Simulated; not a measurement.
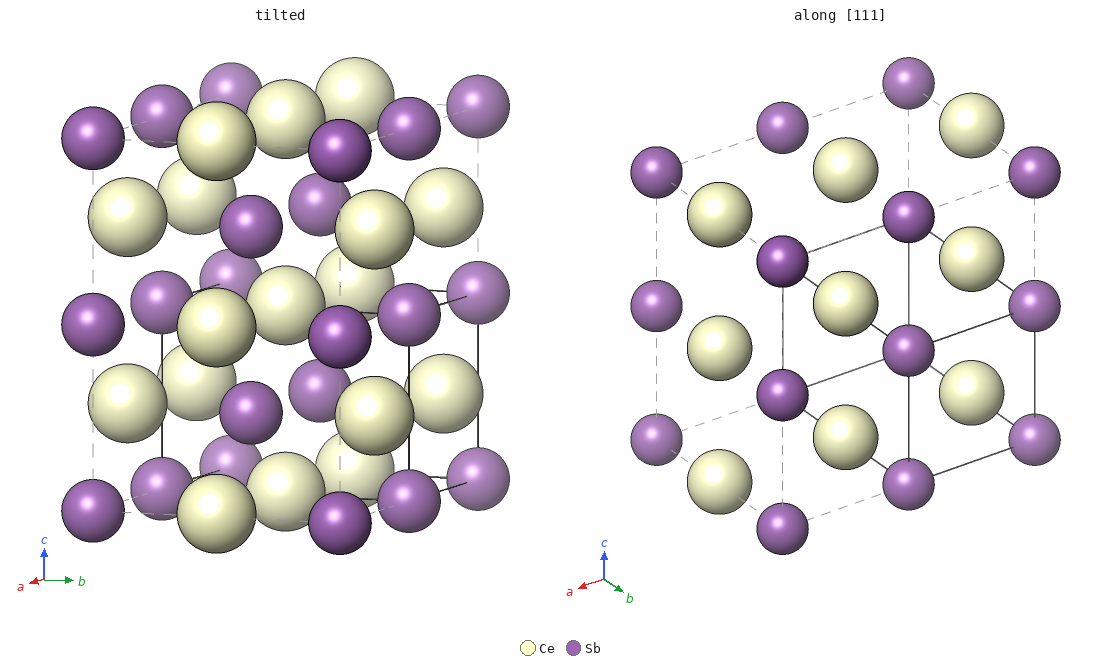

The image is a spheres-only drawing of a crystal, viewed slightly off an axis and along [111]. The drawing covers 2×1×2 cells, and the solid lines enclose one conventional unit cell. Cell: a = 4.525 Å, b = 6.399 Å, c = 4.525 Å, α = 90.00°, β = 90.00°, γ = 90.00°.

- The stoichiometry is CeSb.
- It belongs to space group Imm2 (No. 44) and has a body-centred orthorhombic lattice.
- Content of the cell: 2 Ce, 2 Sb (Z = 2).
- Ce bonds to six Sb in an octahedral arrangement at about 3.1 to 3.3 Å. Each Sb atom is coordinated by six Ce in an octahedral arrangement at about 3.1 to 3.3 Å.

The structure comes from a structure as deposited in the Crystallography Open Database. The cell was then strained or its atoms displaced on purpose. It went into a calculation with the program.

Cost: the run behind this (2 atoms in its input) took 5 min on one thread (processor not recorded). The program was a development build.
